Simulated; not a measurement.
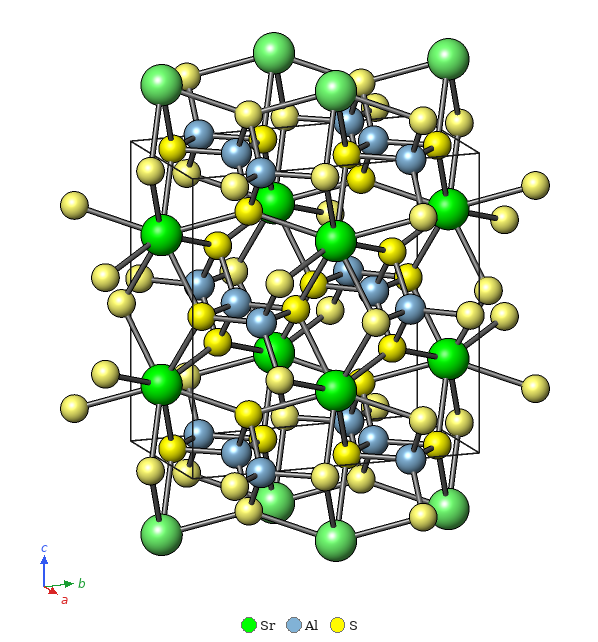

A ball-and-stick rendering, viewed slightly off an axis. Atoms at the boundary of the conventional unit cell (the box) are drawn once for each face, edge or corner they touch. The bonded neighbours beyond the faces are included, in fainter colours.

The cell is given by a = 5.93 Å, b = 10.55 Å, c = 10.59 Å, α = 90.00°, β = 90.00°, γ = 90.00°.

The composition is SrAl$_{2}$S$_{4}$.

What lattice type does the structure have?

Base-centred orthorhombic.

What does the coordination shell of Al look like?

Each Al has four S in a distorted tetrahedral arrangement at about 2.2 Å.

Describe the coordination of Sr.

Eight S at about 3.1 Å.

What is the topology of the bonding, in broad terms?

With all bonds counted the structure is a three-dimensional framework. Leaving out the bonds to Sr, what remains is AlS2 chains along [100].

Its origin is a structure listed in the Materials Project. Earlier steps of the study may have refined or changed the cell and positions. It was run through an electronic-structure code as a DFT input.

Run time: the run behind this (14 atoms in its input) took 39 s of wall time on one thread of Arm Neoverse V1. The command was `dft run input.yaml --threads 1 --pin off --max-ram 2560MiB --backend cpu --events-out ev --progress --plain --runs-dir out`. The host was shared, and the program was a development build.
